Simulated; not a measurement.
System: Pb (space group Fd-3m).

How it was computed, with an electronic-structure code: plane-wave DFT, no spin polarisation; energies at scaled volumes of the given cell, shape and fractions fixed, counted from the fit's minimum, third-order Birch-Murnaghan fit. All runs: no spin polarisation.

occupations Fermi–Dirac; smearing width 0.05 eV; potentials built-in PAW.

Settings that differ: r2SCAN: density cutoff 2000 eV, wave cutoff 500 eV, k mesh 7×7×7; PBEsol: density cutoff 1680 eV, wave cutoff 420 eV, k mesh 7×7×7; HSE06: density cutoff 1680 eV, wave cutoff 420 eV, k mesh 4×4×4; LDA: density cutoff 1680 eV, wave cutoff 420 eV, k mesh 7×7×7.

What does the calculation give for the pressure against volume, with one curve for each functional? The cases: r2SCAN; PBEsol; HSE06; LDA.

The fitted equilibrium volumes, smallest first, are LDA 39.790, PBEsol 41.258, r2SCAN 42.037, HSE06 42.936 Å³/atom. The fitted bulk moduli, smallest first, are HSE06 26.4, r2SCAN 30.1, PBEsol 30.5, LDA 33.9 GPa. For r2SCAN, the pressure falls from 3.58 GPa at volume 38.23 Å³/atom to −0.71 GPa at 43.11 Å³/atom, and changes sign near 42.05 Å³/atom. For PBEsol, the pressure falls from 2.79 GPa at volume 38.23 Å³/atom to −1.21 GPa at 43.11 Å³/atom, and changes sign near 41.26 Å³/atom.

r2SCAN:
| volume (Å³/atom) | pressure (GPa) |
| --- | --- |
| 38.23 | 3.58 |
| 39.05 | 2.65 |
| 39.86 | 1.82 |
| 40.67 | 1.07 |
| 41.49 | 0.41 |
| 42.30 | −0.18 |
| 43.11 | −0.71 |

PBEsol:
| volume (Å³/atom) | pressure (GPa) |
| --- | --- |
| 38.23 | 2.79 |
| 39.05 | 1.92 |
| 39.86 | 1.14 |
| 40.67 | 0.45 |
| 41.49 | −0.17 |
| 42.30 | −0.72 |
| 43.11 | −1.21 |

HSE06:
| volume (Å³/atom) | pressure (GPa) |
| --- | --- |
| 38.23 | 3.96 |
| 39.05 | 3.08 |
| 39.86 | 2.30 |
| 40.67 | 1.61 |
| 41.49 | 0.98 |
| 42.30 | 0.40 |
| 43.11 | −0.12 |

LDA:
| volume (Å³/atom) | pressure (GPa) |
| --- | --- |
| 38.23 | 1.49 |
| 39.05 | 0.67 |
| 39.86 | −0.06 |
| 40.67 | −0.70 |
| 41.49 | −1.28 |
| 42.30 | −1.79 |
| 43.11 | −2.24 |

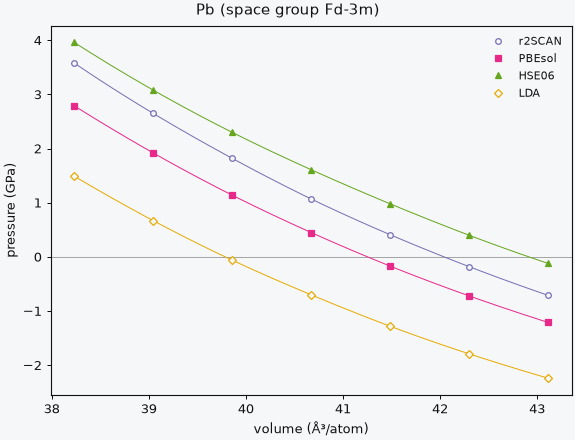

Limits of the calculation: coarse k mesh (HSE06); spin-orbit coupling left out, heavy elements.

Time and hardware: 32 timed runs behind this (inputs of 2 atoms) needed 1.9 to 72 s of wall time each (median 4.5 s), on 2 threads of AMD EPYC 7R13 (Zen 3) or Intel Xeon at 2.5 GHz (Skylake/Cascade Lake), plus one NVIDIA H100 GPU for 7 of the runs. Of these: LDA single point (7 runs), 1.9 to 2.6 s each on 2 threads; PBEsol single point (7 runs), 2.3 to 2.9 s each on 2 threads; HSE06 single point (7 runs), 7.9 to 15 s each on one NVIDIA H100 GPU, with 2 threads; LDA equation of state, 15 s on 2 threads; r2SCAN equation of state, 35 s on 2 threads; HSE06 equation of state, 72 s on 2 threads. This isn't a like-for-like benchmark. The hosts were shared, and the program was a development build.
